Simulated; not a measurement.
Cell and atoms:

```xyz
27
Lattice="11.1056 0.0000 0.0000 -5.5528 9.6177 0.0000 0.0000 0.0000 11.4232" Properties=species:S:1:pos:R:3 pbc="T T T"
Si    2.3810    0.0000    5.7116
Si    9.9151    2.0620    5.7116
Si    4.3623    7.5557    5.7116
Te    8.5157    0.0000    5.7116
Te   -4.2579    7.3748    5.7116
Te    1.2949    2.2429    5.7116
Te    3.9638    5.9581    3.8077
Te    3.9638    0.4537    3.8077
Te    8.7308    3.2059    3.8077
Si    7.9338    3.2059    9.5194
Si    4.3623    5.2679    9.5194
Si    4.3623    1.1439    9.5194
Te    2.9629    3.2059    9.5194
Te    6.8477    0.9630    9.5194
Te    6.8477    5.4488    9.5194
Te   -1.5890    9.1640    7.6155
Te   -1.5890    3.6596    7.6155
Te    3.1780    6.4118    7.6155
Si    2.3810    6.4118    1.9039
Si   -1.1905    8.4738    1.9039
Si   -1.1905    4.3498    1.9039
Te   -2.5899    6.4118    1.9039
Te    1.2949    4.1689    1.9039
Te    1.2949    8.6547    1.9039
Te   -1.5890    2.7522    0.0000
Te    3.9638    6.8655    0.0000
Te    3.1780    0.0000    0.0000
```

Question: Summarise the structure in words.

Answer: The compound is SiTe2. Its lattice is rhombohedral (trigonal R), its space group R32 (No. 155). Content of the cell: 9 Si, 18 Te (Z = 9). Si is linked to four Te in a distorted tetrahedral arrangement at 2.49 to 2.52 Å. Te bonds to two Si in a bent arrangement at 2.49 to 2.52 Å. The bonds build a three-dimensional framework.

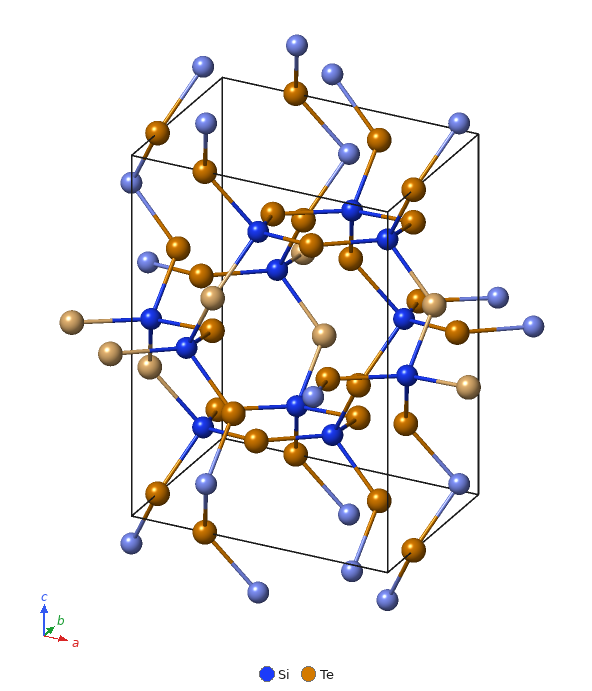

The image is a ball-and-stick drawing of a crystal, viewed slightly off an axis. The parallelepiped is the conventional unit cell. Bonds that leave the box are completed with the atoms at their other ends, in fainter colours. Colours: silicon blue, tellurium orange.

Origin of the cell: a structure listed in the Materials Project, with elements exchanged, so it need not be a known form of the compound. The geometry comes from a coarse first relaxation with the program, DFT LDA, scalar-relativistic, plane waves, PAW.

Timing: the LDA cell relaxation behind this (9 atoms in its input) took 60 s on 2 threads of virtual AMD Turin (Zen 5), with a peak memory of 0.68 GiB. Launch command: `dft run input.yaml --threads 2 --pin off --max-ram 5120MiB --backend cpu --events-out ev --progress --plain --runs-dir out`. The host was shared, and the program was a development build.
